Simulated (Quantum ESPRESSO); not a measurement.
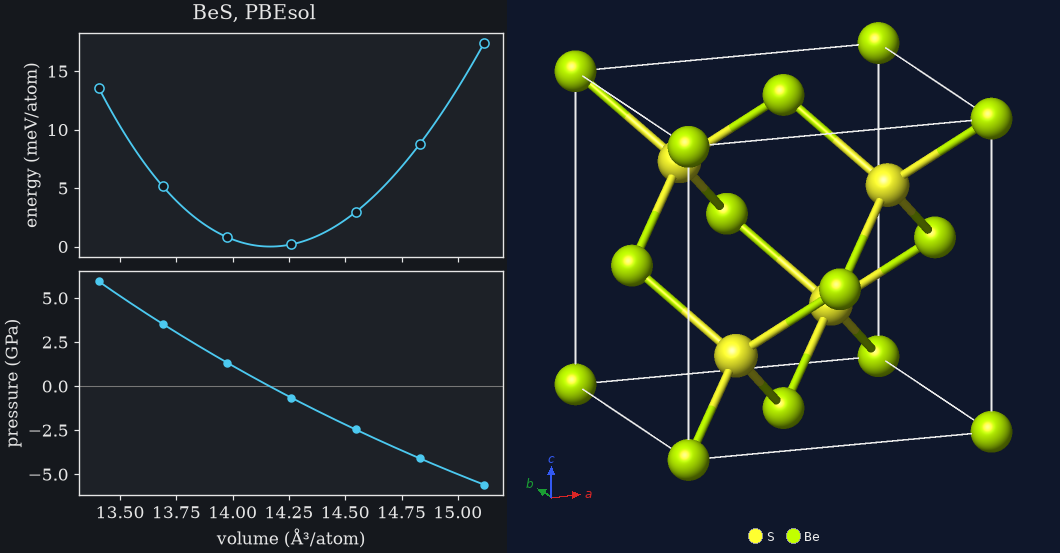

Plotted: energy and pressure against volume for BeS, space group F-43m (No. 216). The conventional cell is drawn beside the plot.

Cell as given: a = 3.429 Å, b = 3.429 Å, c = 3.429 Å, α = 60.00°, β = 60.00°, γ = 60.00°; 2 atoms.

Method: plane-wave DFT, no spin polarisation; energies at scaled volumes of the given cell, shape and fractions fixed, counted from the fit's minimum, third-order Birch-Murnaghan fit (Quantum ESPRESSO 7.5). Level: PBEsol.

```json
{"setting": "k mesh", "value": "9×9×9"}
{"setting": "occupations", "value": "Fermi–Dirac"}
{"setting": "smearing width", "value": "0.05 eV"}
{"setting": "potentials", "value": "GBRV 1.5 PBEsol"}
{"setting": "wave cutoff", "value": "612.3 eV"}
{"setting": "density cutoff", "value": "4898 eV"}
```

Give the values behind the plot as a table.

| volume (Å³/atom) | energy (meV/atom) | pressure (GPa) |
| --- | --- | --- |
| 13.40 | 13.58 | 5.94 |
| 13.69 | 5.14 | 3.52 |
| 13.98 | 0.81 | 1.33 |
| 14.26 | 0.18 | −0.66 |
| 14.55 | 2.94 | −2.46 |
| 14.83 | 8.76 | −4.10 |
| 15.12 | 17.37 | −5.59 |

The PBEsol equation of state behind this (2 atoms in its input) took 36 s of wall time on 2 MPI ranks of Intel Xeon 6975P-C (Granite Rapids). The command was `OMP_NUM_THREADS=1 mpirun -n 2 pw.x -nk 2 -in pw.in > pw.out`. The host was shared with other jobs.
